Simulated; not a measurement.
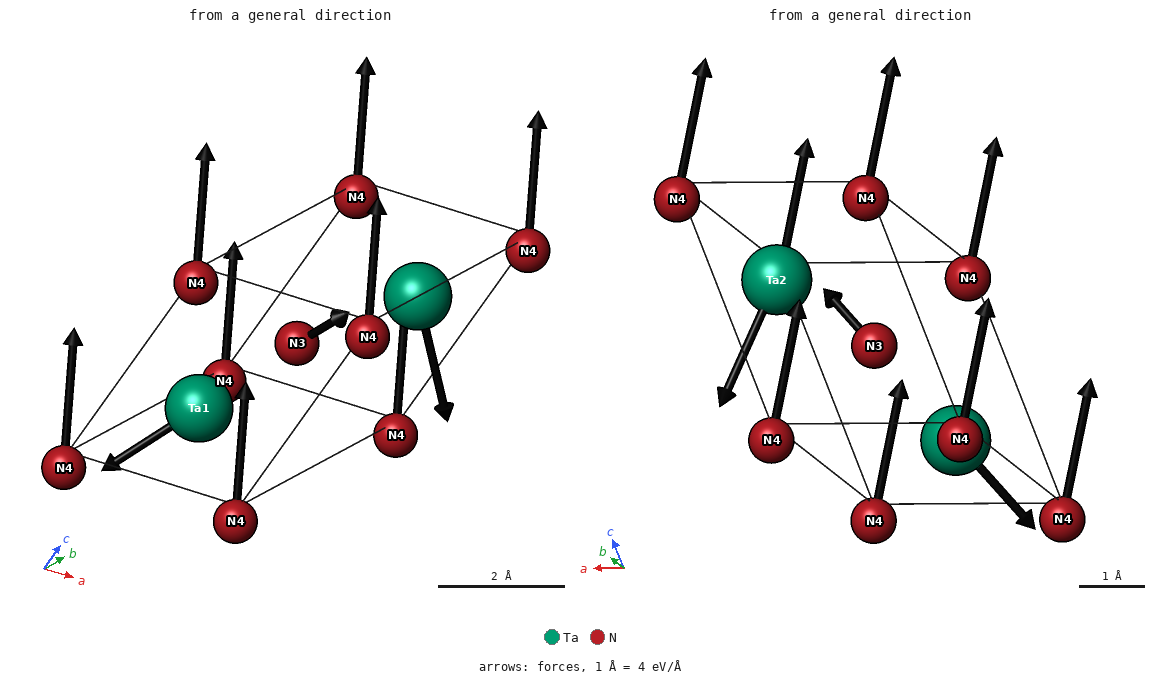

The crystal in a spheres-only representation, seen from two general directions. One simulation cell is framed, with atoms on its boundary repeated. The arrows are the computed forces on the atoms.

System: TaN. Setup: DFT PBEsol, scalar-relativistic, plane waves, PAW; a 420 eV plane-wave basis, a 14×14×14 k-point grid, Gaussian smearing of 0.15 eV, no spin polarisation.

Has this structure been optimised to equilibrium?

No. The atoms still feel forces of up to about 7.7 eV/Å, far above a usual threshold of 0.01 to 0.03 eV/Å.

How big are the forces on each element on average?

Mean magnitudes: about Ta 6.2 eV/Å, N 5.8 eV/Å.

The structure was taken from a structure as deposited in the Crystallography Open Database. The cell was then strained or its atoms displaced on purpose. The program was used for an electronic-structure calculation on it.

Time and hardware: the PBEsol single point behind this (4 atoms in its input) took 2 min (wall time) on one thread of Arm Neoverse V2, with a peak memory of 1.3 GiB. The host was shared, and the program was a development build.
